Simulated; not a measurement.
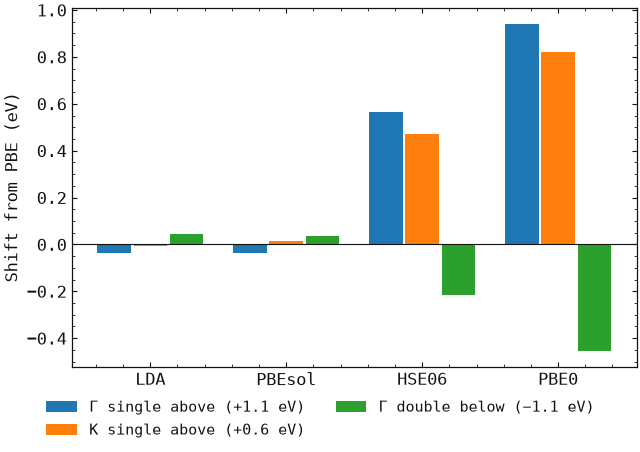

Levels near the Fermi level of NiAs-type HfC, space group P6_3/mmc (No. 194), 4 atoms in the cell (a = 3.343 Å, c = 5.203 Å (hexagonal axes)), a metal, by five methods on one cell, as shifts from PBE. Each level is counted from the Fermi level of its run and named by k point, degeneracy (spin aside) and side; the legend gives its PBE energy.

Q: Which method departs most from PBE, and how?

A: PBE0: it moves Γ single above by +0.94 eV, K single above by +0.82 eV and Γ double below by −0.45 eV. Exact exchange pushes filled levels down from the Fermi level and so widens the occupied bands.

| method | Γ single above (eV) | K single above (eV) | Γ double below (eV) |
| --- | --- | --- | --- |
| LDA | 1.03 | 0.60 | −1.10 |
| PBE | 1.06 | 0.60 | −1.15 |
| PBEsol | 1.03 | 0.62 | −1.11 |
| HSE06 | 1.63 | 1.07 | −1.36 |
| PBE0 | 2.01 | 1.42 | −1.60 |

Settings. LDA: built-in PAW, 9×9×5 k mesh, 420 eV cutoff, Fermi-Dirac smearing of 0.05 eV. PBE: built-in PAW, 9×9×5 k mesh, 420 eV cutoff, Fermi-Dirac smearing of 0.05 eV. PBEsol: built-in PAW, 9×9×5 k mesh, 420 eV cutoff, Fermi-Dirac smearing of 0.05 eV. HSE06: built-in PAW, 6×6×4 k mesh, 420 eV cutoff, Fermi-Dirac smearing of 0.05 eV. PBE0: built-in PAW, 6×6×4 k mesh, 420 eV cutoff, Fermi-Dirac smearing of 0.05 eV. No run carries moments or holds spin-orbit coupling.

Spin-orbit coupling is left out, which matters for Hf. The usual form of HfC is rocksalt. LDA, PBEsol, HSE06 and PBE0: the PAW data sets were made with another functional. LDA, PBE and PBEsol: the k mesh is thin for a metal, so its Fermi level is uncertain. HSE06 and PBE0: the k mesh is coarse, so the values aren't converged, least of all with exact exchange. PBE0: unscreened exact exchange wrongly thins out the states at the Fermi level of a metal. The meshes or smearings differ, which moves the Fermi levels.

Wall times with 4 atoms in the input: PBE single point, 1.4 s on 2 threads; PBEsol single point, 2.5 s on one thread; LDA band structure, 8.2 s on 2 threads; PBE0 single point, 30 s on one NVIDIA H100 GPU, with 2 threads; HSE06 band structure, 92 s on one NVIDIA H100 GPU, with 2 threads. They ran on 1 to 2 threads of various AMD EPYC, Arm Neoverse and Intel Xeon processors, plus one NVIDIA H100 GPU for 2 of the runs. The times give a sense of scale, and aren't a controlled comparison. The hosts were shared, and the program was a development build.
